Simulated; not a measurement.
# Run report: Ta₁₆HO₃₉, single-point calculation (part 1 of 3)

The run: single-point calculation of Ta₁₆HO₃₉ (defect cell, 56 atoms in the cell). Method and program: DFT PBE, scalar-relativistic, plane waves, PAW, spin-polarised.

The structure derives from a Materials Project entry.

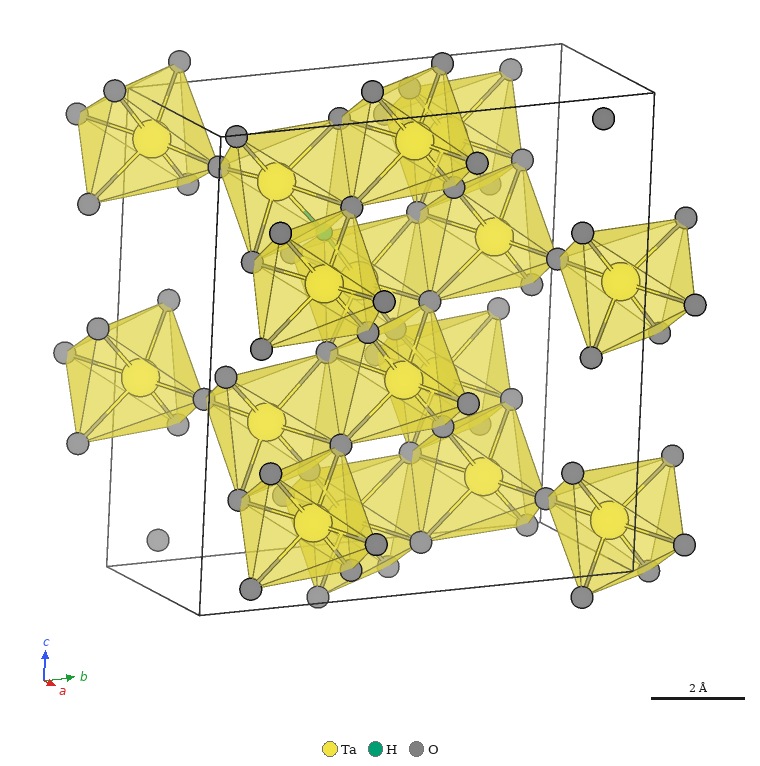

**Figure 1.** The input geometry (polyhedral view of the cell of the calculation, seen slightly off an axis; polyhedra are completed across the faces of the cell). An atom can appear more than once, as a periodic image.

Summary

| quantity | value |
| --- | --- |
| outcome | converged |
| electrons treated | 443 |
| free energy | −181120.1917 eV |
| Fermi energy | 9.517 eV |
| gap on the k-point mesh | none (metallic) |
| net moment of the cell | 0.00 μB |
| integrated absolute moment | 0.00 μB |
| largest force (length of the vector) | 0.031 eV/Å |
| hardware | 8 threads of Intel Xeon @ 2.50GHz (Skylake/Cascade Lake), 32 GiB of memory available, shared host |
| wall time | 2.4 min (CPU time 18 min) |
| peak memory | 3.5 GiB |

Notes

Warnings of the run: some starting moments were not kept. Spin–orbit coupling is left out, which matters for Ta. The k-point mesh is coarse for a cell of this size, so the results may not be converged.

Input file
```yaml
crystal:
  lattice:
    - [2.022466, -3.862716, 6.528959]
    - [-5.66035, 3.862716, 6.528959]
    - [-7.682816, -7.725432, 1.0e-06]
  atoms:
    - { symbol: Ta, position: [0.5625686288, 0.2297372955, 0.8406142275], spin: 0.2 }
    - { symbol: Ta, position: [0.0575021005, 0.7336810864, 0.8380940606] }
    - { symbol: Ta, position: [0.3051588117, 0.4875850431, 0.5835648258], spin: 0.2 }
    - { symbol: Ta, position: [0.8076239428, 0.9836372273, 0.5871219293] }
    - { symbol: Ta, position: [0.0565958084, 0.7359178753, 0.3356318659] }
    - { symbol: Ta, position: [0.5580977704, 0.2327419916, 0.3376238376] }
    - { symbol: Ta, position: [0.8104362716, 0.9818086074, 0.0890417886] }
    - { symbol: Ta, position: [0.3069459178, 0.4837181416, 0.0876908606] }
    - { symbol: Ta, position: [0.1916057996, 0.0181151072, 0.9114276962] }
    - { symbol: Ta, position: [0.6910075044, 0.5173598441, 0.9124163782] }
    - { symbol: Ta, position: [0.9435194937, 0.2671679902, 0.6625761814] }
    - { symbol: Ta, position: [0.4416136717, 0.7669043518, 0.6631085174] }
    - { symbol: Ta, position: [0.6928086052, 0.5165918232, 0.4127532239] }
    - { symbol: Ta, position: [0.1910469944, 0.0166968683, 0.4128149248] }
    - { symbol: Ta, position: [0.4418886071, 0.7666062445, 0.1624577407] }
    - { symbol: Ta, position: [0.940737698, 0.2666161972, 0.1627567666] }
    - { symbol: H, position: [0.4490928767, 0.3701871184, 0.7101791797], spin: 0.2 }
    - { symbol: O, position: [0.935541707, 0.862308753, 0.7129389677] }
    - { symbol: O, position: [0.1876658484, 0.6023628829, 0.4601838134] }
    - { symbol: O, position: [0.6908362323, 0.1046025817, 0.4565701383] }
    - { symbol: O, position: [0.9396118102, 0.8632762382, 0.2114658697] }
    - { symbol: O, position: [0.4369008252, 0.3629357834, 0.2128221662] }
    - { symbol: O, position: [0.6822145008, 0.1060523482, 0.9584220115] }
    - { symbol: O, position: [0.1856136549, 0.6112416884, 0.9624556342] }
    - { symbol: O, position: [0.0514846763, 0.1369620026, 0.7914480522] }
    - { symbol: O, position: [0.5605169754, 0.6416193439, 0.790373091] }
    - { symbol: O, position: [0.8285557689, 0.3987226585, 0.5369116259] }
    - { symbol: O, position: [0.310437278, 0.8871111736, 0.5389162327] }
    - { symbol: O, position: [0.5616189624, 0.6408341752, 0.2906762387] }
    - { symbol: O, position: [0.0583418959, 0.1376343516, 0.2894396504] }
    - { symbol: O, position: [0.3215207294, 0.8985053433, 0.0364001904] }
    - { symbol: O, position: [0.8083264944, 0.3885841056, 0.039112274] }
    - { symbol: O, position: [0.4753448258, 0.3881571251, 0.9489581752], spin: 0.2 }
    - { symbol: O, position: [0.9834766226, 0.888131264, 0.9543246962] }
    - { symbol: O, position: [0.2330657168, 0.6321677557, 0.7055214645], spin: 0.2 }
    - { symbol: O, position: [0.7227771064, 0.1467488515, 0.6963288312], spin: 0.2 }
    - { symbol: O, position: [0.9835710256, 0.8844053092, 0.4553725227] }
    - { symbol: O, position: [0.4877150801, 0.3811493871, 0.4617493806], spin: 0.2 }
    - { symbol: O, position: [0.7281048351, 0.1391846292, 0.200236934] }
    - { symbol: O, position: [0.2314305097, 0.6406075135, 0.2020089415] }
    - { symbol: O, position: [0.2666478881, 0.8620283716, 0.7970046949] }
    - { symbol: O, position: [0.7624218327, 0.3627973477, 0.7951647168] }
    - { symbol: O, position: [0.0164960921, 0.1125407153, 0.5476740505] }
    - { symbol: O, position: [0.5179722741, 0.6071327635, 0.550466279] }
    - { symbol: O, position: [0.7665882167, 0.3614193161, 0.2987277674] }
    - { symbol: O, position: [0.2677780902, 0.8615310805, 0.2970168221] }
    - { symbol: O, position: [0.5160821848, 0.6118792122, 0.0469929018] }
    - { symbol: O, position: [0.0169960011, 0.1125255305, 0.0463759055] }
    - { symbol: O, position: [0.3672788261, 0.1376567908, 0.8600050542], spin: 0.2 }
    - { symbol: O, position: [0.8748919552, 0.6240627501, 0.8747925076] }
    - { symbol: O, position: [0.1414796363, 0.3643929975, 0.6365780074], spin: 0.2 }
    - { symbol: O, position: [0.623827544, 0.8754243493, 0.6253743601] }
    - { symbol: O, position: [0.873932315, 0.6287377963, 0.3716685242] }
    - { symbol: O, position: [0.3723218848, 0.1264313871, 0.3759214905] }
    - { symbol: O, position: [0.6301291472, 0.8717874581, 0.1257015989] }
    - { symbol: O, position: [0.1232043226, 0.3752596162, 0.1262347472] }
magnetization:
  spin_polarized: true
basis:
  ecutwfc: 420
  fft_grid_basis: typed
kpoints:
  mp_grid: { grid: [2, 1, 1] }
hamiltonian:
  xc: pbe
  pseudopotentials: { kind: paw }
scf:
  occupations: { method: gaussian, width: 0.05 }
output:
  forces: true
  stress: false
  eigenvalues: true
  bader: true
  write_density: true
  volumetric_format: npy
  populations: true
```

Launch command:
```bash
dft run input.yaml --threads 8 --pin off --max-ram 16384MiB --backend cpu --events-out ev --progress --plain --runs-dir out
```

The program's output
```
Engine: dft, x86_64-unknown-linux-gnu
Pseudopotentials: kind: paw
Pseudopotential: Ta, paw, valence charge 13, recommended cutoff 420 eV (normal), Ta.paw
Pseudopotential: H, paw, valence charge 1, recommended cutoff 420 eV (normal), H.paw
Pseudopotential: O, paw, valence charge 6, recommended cutoff 420 eV (normal), O.paw
Functional definition: PBE
  parameter kappa = 0.804
  parameter beta = 0.06672455060314922
  exchange = pbe_x(kappa = kappa, mu = beta*pi^2/3)
  correlation = pbe_c(beta = beta)
Crystal: 56 atoms, lattice volume = 775.028 Å³
Basis set: ecut = 420 eV, 15167 PW (Γ), exchange–correlation on 108×128×150 points (8 copies of the dense FFT grid, shifted against one another)
Bands: 279, of which v1, the nominal top of the filled ones, is band 222 counted from 1 (221 counted from 0)
Symmetry: 1 space group operations
Space group: P1 (ITA 1), of the structure as read, at distance tolerance 9.2e-5 Å
Magnetic group: BNS 1.1 (UNI 1), of the structure as read, at distance tolerance 9.2e-5 Å
k-points: 2
Non-local potential: Ta, projectors of the file, l = 0: 3, l = 1: 2, l = 2: 2, l = 3: 1
Non-local potential: H, projectors of the file, l = 0: 2, l = 1: 1
Non-local potential: O, projectors of the file, l = 0: 2, l = 1: 2, l = 2: 1
PAW form: soft (Blöchl's): semilocal exchange-correlation on the pseudo side does not see the compensation charge
PAW one-centre angular grid: Ta, 590 points (default); XC on 64 Gauss nodes
PAW one-centre angular grid: H, 110 points (default); XC on 64 Gauss nodes
PAW one-centre angular grid: O, 110 points (default); XC on 64 Gauss nodes
Initial density: superposition of atomic densities (chi_scale 0.1, normalization cell, long waves kept (reshape's long-wave potential 0.23 eV rms))
Starting moments: Σ|m| = 1.8 μB on 9 of 56 sites
Initial wavefunctions: pseudopotential atomic-orbital guess
Functional: x = pbe(κ = 0.804, μ = 0.2195149727645171), c = pbe(β = 0.06672455060314922)
SCF iter   1: F=—  HF=-181113.839719 eV  |F-HF|=—  |Δ(HF+E_count)|=         —  Δρ=3.59e-2 (↑3.58e-2 ↓3.59e-2)  dr2=3.83e1  dr2_m=2.08e-1  M=0.000 μB ∫|m|=0.212 μB  β_m=0.30  ethr=3.10e-3  ⟨swp⟩=6.0  Hψ=4133  notcnv=0  defer=88
Mixer restart at iter 1: flushing history
preconditioner: auto → Resta (q_TF=auto, 2.485 Å⁻¹)  ε∞=5.0  [insulator: Δε(μ)=0.278 eV  Ē_g=11.770 eV  σ=0.050 eV  W_gap=1.00  n_scr=198 (ndim 8)  ℏωp=23.7 eV  f_vac=0.083  D(μ)=0.01/eV (n_scr^D=0)  ε∞_Penn≈5.0]
spin=Collinear: Resta preconditioning applied to the charge; magnetization (m = ρ↑ − ρ↓) channel mixes plain (no charge-response kernel on spin).
SCF iter   2: F=—  HF=-181111.938868 eV  |F-HF|=—  |Δ(HF+E_count)|=    1.90e0  Δρ=2.25e-2 (↑2.10e-2 ↓2.25e-2)  dr2=1.31e1  dr2_m=1.09e-1  M=0.000 μB ∫|m|=0.162 μB  β_m=0.45  ethr=3.10e-3  ⟨swp⟩=2.0  Hψ=1763  notcnv=0  defer=201
SCF iter   3: F=—  HF=-181118.168325 eV  |F-HF|=—  |Δ(HF+E_count)|=    6.23e0  Δρ=1.06e-2 (↑9.66e-3 ↓1.06e-2)  dr2=3.23e0  dr2_m=1.74e-2  M=0.000 μB ∫|m|=0.121 μB  β_m=0.63  ethr=2.97e-3  ⟨swp⟩=2.5  Hψ=1641  notcnv=0  defer=201
SCF iter   4: F=—  HF=-181119.997489 eV  |F-HF|=—  |Δ(HF+E_count)|=    1.83e0  Δρ=3.63e-3 (↑3.63e-3 ↓3.50e-3)  dr2=3.18e-1  dr2_m=1.50e-4  M=-0.000 μB ∫|m|=0.019 μB  β_m=0.73  ethr=7.30e-4  ⟨swp⟩=2.5  Hψ=1924  notcnv=0  defer=202
SCF iter   5: F=—  HF=-181120.140392 eV  |F-HF|=—  |Δ(HF+E_count)|=   1.43e-1  Δρ=1.51e-3 (↑1.51e-3 ↓1.48e-3)  dr2=9.86e-2  dr2_m=1.51e-5  M=-0.000 μB ∫|m|=0.010 μB  β_m=0.80  ethr=7.18e-5  ⟨swp⟩=2.0  Hψ=1756  notcnv=0  defer=202
SCF iter   6: F=—  HF=-181120.178340 eV  |F-HF|=—  |Δ(HF+E_count)|=   3.79e-2  Δρ=8.56e-4 (↑8.56e-4 ↓8.50e-4)  dr2=2.49e-2  dr2_m=2.22e-6  M=0.000 μB ∫|m|=0.002 μB  β_m=0.76  ethr=2.23e-5  ⟨swp⟩=2.0  Hψ=1696  notcnv=0  defer=202
SCF iter   7: F=—  HF=-181120.184095 eV  |F-HF|=—  |Δ(HF+E_count)|=   5.76e-3  Δρ=3.74e-4 (↑3.65e-4 ↓3.74e-4)  dr2=5.66e-3  dr2_m=2.22e-6  M=0.000 μB ∫|m|=0.002 μB  β_m=0.87  ethr=5.63e-6  ⟨swp⟩=2.0  Hψ=1736  notcnv=0  defer=202
SCF iter   8: F=—  HF=-181120.191000 eV  |F-HF|=—  |Δ(HF+E_count)|=   6.90e-3  Δρ=1.55e-4 (↑1.55e-4 ↓1.54e-4)  dr2=8.28e-4  dr2_m=4.97e-7  M=-0.000 μB ∫|m|=0.001 μB  β_m=0.82  ethr=1.28e-6  ⟨swp⟩=2.0  Hψ=1745  notcnv=0  defer=202
SCF iter   9: F=—  HF=-181120.191620 eV  |F-HF|=—  |Δ(HF+E_count)|=   6.20e-4  Δρ=9.81e-5 (↑9.78e-5 ↓9.81e-5)  dr2=2.83e-4  dr2_m=1.01e-7  M=-0.000 μB ∫|m|=0.001 μB  β_m=0.72  ethr=1.87e-7  ⟨swp⟩=2.0  Hψ=1672  notcnv=0  defer=202
SCF iter  10: F=—  HF=-181120.191701 eV  |F-HF|=—  |Δ(HF+E_count)|=   8.12e-5  Δρ=3.13e-5 (↑3.13e-5 ↓3.13e-5)  dr2=3.58e-5  dr2_m=2.91e-8  M=-0.000 μB ∫|m|=0.000 μB  β_m=0.86  ethr=6.39e-8  ⟨swp⟩=2.0  Hψ=1650  notcnv=0  defer=202
SCF iter  11: F=—  HF=-181120.191682 eV  |F-HF|=—  |Δ(HF+E_count)|=   1.94e-5  Δρ=1.61e-5 (↑1.60e-5 ↓1.61e-5)  dr2=8.73e-6  dr2_m=6.02e-10  M=-0.000 μB ∫|m|=0.000 μB  β_m=0.79  ethr=8.07e-9  ⟨swp⟩=2.0  Hψ=1842  notcnv=0  defer=202
SCF iter  12: F=—  HF=-181120.191685 eV  |F-HF|=—  |Δ(HF+E_count)|=   3.52e-6  Δρ=6.33e-6 (↑6.33e-6 ↓6.32e-6)  dr2=1.31e-6  dr2_m=1.07e-10  M=-0.000 μB ∫|m|=0.000 μB  β_m=0.83  ethr=1.97e-9  ⟨swp⟩=2.0  Hψ=1670  notcnv=0  defer=202
SCF iter  13: F=—  HF=-181120.191686 eV  |F-HF|=—  |Δ(HF+E_count)|=   9.91e-7  Δρ=4.37e-6 (↑4.37e-6 ↓4.36e-6)  dr2=6.14e-7  dr2_m=8.73e-12  M=-0.000 μB ∫|m|=0.000 μB  β_m=0.70  ethr=2.97e-10  ⟨swp⟩=2.0  Hψ=1690  notcnv=0  defer=202
SCF iter  14: F=-181120.191686 eV  HF=-181120.191686 eV  |F-HF|=2.56e-9  |Δ(HF+E_count)|=   8.91e-8  Δρ=1.05e-6 (↑1.05e-6 ↓1.04e-6)  dr2=4.52e-8  dr2_m=2.59e-12  M=-0.000 μB ∫|m|=0.000 μB  ethr=2.26e-11  ⟨swp⟩=10.8  Hψ=5562  notcnv=0
SCF 1 converged in 14 iterations: F = -181120.191686 eV  dr2 = 4.52e-8
  greatest PAW one-centre occupation: 0.999 electrons in one spin orbital (limit 2), on the Ta atom at site 2 (counted from 0), in its partial waves of l = 0
```

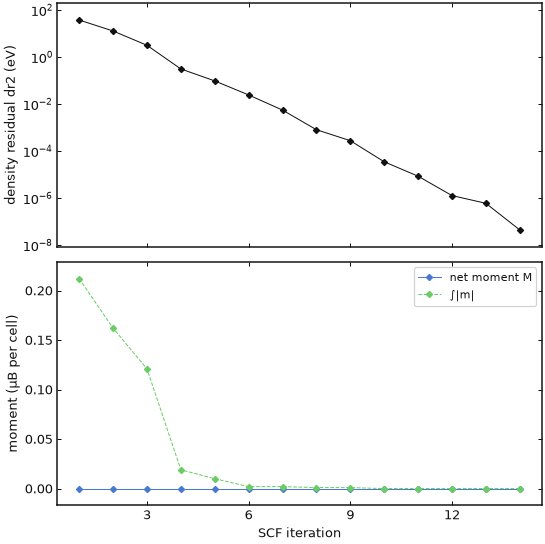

**Figure 2.** Convergence of the self-consistent field: density residual dr2 and magnetic moment against the SCF iteration. The residual falls at every step. The net moment stays at 0.0 μB per cell, and ∫|m| falls to zero.

```
WARN: the starting moments were not kept: the SCF closed with an absolute magnetisation of 3.1e-6 μB, where they sum to 1.8 μB in size (9 sites). That is at most 0.1 of that sum. Measured as dr2_m measures the in/out step, that magnetisation stands 2.1e-13 eV from none, at or under the dr2_threshold of 1.0e-7 eV: it is no larger than a step whose dr2_m would equal this threshold. The system may hold no moment; this SCF shows only that its start led to no more than that. To try another start: raise the starting moments (crystal.atoms[].spin, magnetization.per_species, magnetization.initial_magnetization, or on a non-collinear deck that types none of these the spinor_matrix: blocks that start its atoms; where the total moment is fixed, keep their sum and leave initial_magnetization as it is; typed ones take the place of any that the run laid by itself, positive ones on a crystal's lanthanoids without a Hubbard term where scf.initial_density.shell_occupations: [] is typed) or, if the notice of its spin-set hold's release reads "site moments contracting" or "site moments show no strong build", lengthen the hold (scf.mixing.spin_hold: { on: { confirm: 4 } }). Each may lead to a state that holds a moment. A second SCF, from the converged charge density, with the starting moments and any scf.initial_density.shell_occupations laid on it anew, would have followed, and was not run: the deck does not ask for one (magnetization.retry_lost_moments is false, the default). To let it run, set magnetization.retry_lost_moments: true and run the deck again, where that key's refused combinations let it; where memory then withholds it, that run's warning says so.
SCF converged after 14 iterations
Magnetization: -0.0000 μB (221.5000 up, 221.5000 down)
Absolute magnetization: 0.0000 μB (∫|ρ↑−ρ↓|, with the PAW one-centre terms)
Spin contamination: 0.0000 ħ² per cell (⟨S²⟩ above its minimum at these occupations)
Per-site moments (μB) at R_I (Å): [(-2.0318030245305738e-8, 0.7633689592279584), (-1.7683148792097184e-8, 0.7871311956591037), (-2.0571138422530438e-8, 0.7637210122047506), (-1.936703369207071e-8, 0.7867442549758524), (-2.741368225267287e-8, 0.7807953629556403), (-1.932533058331071e-8, 0.7871622574094532), (-2.7289076465105985e-8, 0.7819861308419711), (-2.0866833654326295e-8, 0.7872704429733625), (3.8563784083378904e-8, 0.7963682574023577), (2.691015371060657e-8, 0.7829675280521424), (3.3827489392641444e-8, 0.7925726560994197), (3.0680625791205527e-8, 0.7832201711442578), (3.6212495178576776e-8, 0.790351856654344), (3.1166340442417635e-8, 0.7838442750077944), (3.9488252362849966e-8, 0.7908823103922045), (3.227438777024361e-8, 0.784147639005376), (6.743776546602352e-8, 0.8230250213240069), (1.5408698093425344e-8, 0.7983328318798788), (2.8252029188779455e-9, 0.7637210122047506), (1.5561353979427585e-8, 0.7955061730298301), (4.102448272858453e-8, 0.7853551115595607), (1.7720876948510327e-8, 0.7986840209682835), (-1.6835547664758694e-9, 0.7633689592279584), (1.7304987293241778e-8, 0.7956763676068233), (-2.772139759491679e-8, 0.7925726560994197), (-1.0552697146589816e-8, 0.7949120663084385), (-2.0358817704411493e-8, 0.7945275526102386), (-1.2135854562919854e-8, 0.7968706030229659), (-2.2302908152822692e-8, 0.7963459383632009), (-8.096067483130059e-9, 0.7972005651444108), (-2.510572610669377e-8, 0.7963682574023577), (-1.104208244247555e-8, 0.7964704293239422), (7.678911762111945e-8, 0.8103849467923142), (1.171008325716883e-8, 0.8184430934157437), (6.955657207340663e-8, 0.8093301902887166), (7.045919040994326e-8, 0.8149943106872164), (1.4017134402751622e-8, 0.8134213619772889), (7.912652570099538e-8, 0.8163429362100834), (1.276176766683235e-8, 0.8144950602724242), (1.655085335298076e-8, 0.8203364929650244), (-6.42186420799125e-9, 0.8192942760482289), (-2.164843147170778e-8, 0.8232147948723628), (-6.827966888966488e-9, 0.8162506376150587), (-2.412977704067316e-8, 0.8250939088344738), (-5.23735342132969e-9, 0.8152530058505022), (-5.1714626881932324e-9, 0.8209361370179786), (-6.8538491026917065e-9, 0.8183666171962514), (-6.856943055145224e-9, 0.8195063706941773), (5.3335752787768245e-8, 0.7807793683781625), (8.471885523661026e-9, 0.7829675280521424), (5.609821128192986e-8, 0.7798094123571815), (6.981836631863575e-9, 0.7832201711442578), (1.4938107246338495e-8, 0.7807953629556403), (4.5490720112599205e-9, 0.7838442750077944), (1.774694904981176e-8, 0.7819861308419711), (3.2020988049769468e-9, 0.784147639005376)]
Free energy (F): -181120.191686 eV
Harris-Foulkes:  -181120.191686 eV  (|F-HF|=2.56e-9)
Internal energy: -181120.191670 eV  (E = F + TS)
E sigma→0 (E₀):  -181120.191678 eV
Entropy (-TS):   -0.000016 eV (-0.000 meV/atom)
Fermi energy:    9.516714 eV
--- Per-component energies (eV) ---
  E_band       = -4391.233844
  E_kinetic    = 12653.793286
  E_local      = -35164.613410  (includes V_loc(G=0)·N_el)
  E_nonlocal   = 2104.365267
  E_hartree    = 13071.239903
  E_xc         = -6358.588440
  E_vxc        = -6915.032359  (∫ρ·V_xc dr)
  E_paw        = -140521.793428  (= ΣΔE_a)
  E_vpaw       = -3212.328170  (= ΣTr[D̂ρ^β])
  E_aug_tail   = 0.095855  (compensation charges beyond the density's cutoff)
  E_ewald      = -26904.690703
  E_smearing   = -0.000016  (= −TS)
  E_closure    = 0.000000  (closes the sum)
  Σ components = -181120.191686   (vs F -181120.191686, Δ=0.00e0)
```
